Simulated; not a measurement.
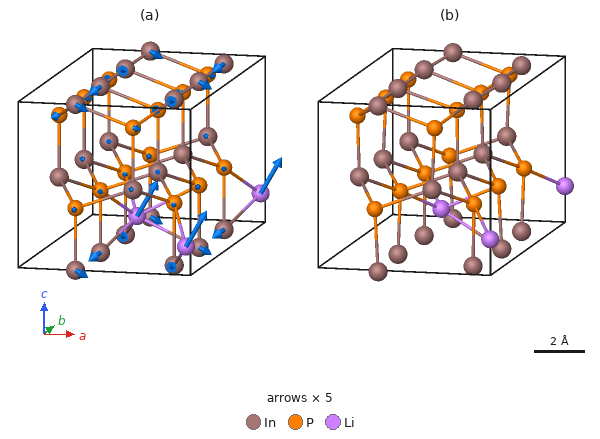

The structure of a defect cell of composition LiIn₆P₆ (cell charge +1) before (left) and after (right) a relaxation, at one scale. The blue arrows give the displacements, 5 times their true length.

A ball-and-stick model of the larger cell on standard axes (2 times the calculation's cell), seen slightly off an axis.

Case: Li interstitial, charge +1, atoms relaxed.

Theory: DFT PBEsol, scalar-relativistic, plane waves, PAW. (plane-wave cutoff 420 eV; k-point mesh 2 × 2 × 2; occupations gaussian; smearing width 0.02 eV; no spin polarisation; atoms relaxed in a fixed cell; force threshold 0.02 eV/Å; at most 60 steps)

### Summarise the run.

Over 4 geometry steps the energy falls by 0.311 eV per cell of the calculation. The largest force component goes from 0.95 to 0.0054 eV/Å. The atom that moves furthest is the Li atom (0.35 Å along [1 0 2]). By element the largest moves are Li 0.35 Å, In 0.14 Å, P 0.09 Å. The lattice vectors keep their values. Near-neighbour distances that change, for instance: In–Li 2.573 → 2.950 Å, In–Li 2.611 → 2.950 Å, Li–P 2.922 → 2.593 Å, Li–P 3.003 → 3.294 Å. Among the angles between lasting bonds that change: P–Li–P 94.9° → 105.2°, In–P–Li 59.5° → 69.6°, P–In–Li 65.5° → 55.5°.

Limits of the set-up: the periodic images lie only 6.8 Å apart, so the values are limited by the cell's size; the cell is charged, on a uniform background, and energies carry no finite-size correction.

Time and hardware: a run of the PBEsol relaxation behind this (13 atoms in its input) took 12 s of wall time on 4 threads of Intel Xeon at 2.6 GHz (Ice Lake), with a peak memory of 0.93 GiB. Launch command: `dft run input.yaml --threads 4 --pin off --max-ram 8192MiB --backend cpu --events-out ev --progress --plain --runs-dir out`. The host was shared, so the time is rough. The program was a development build.
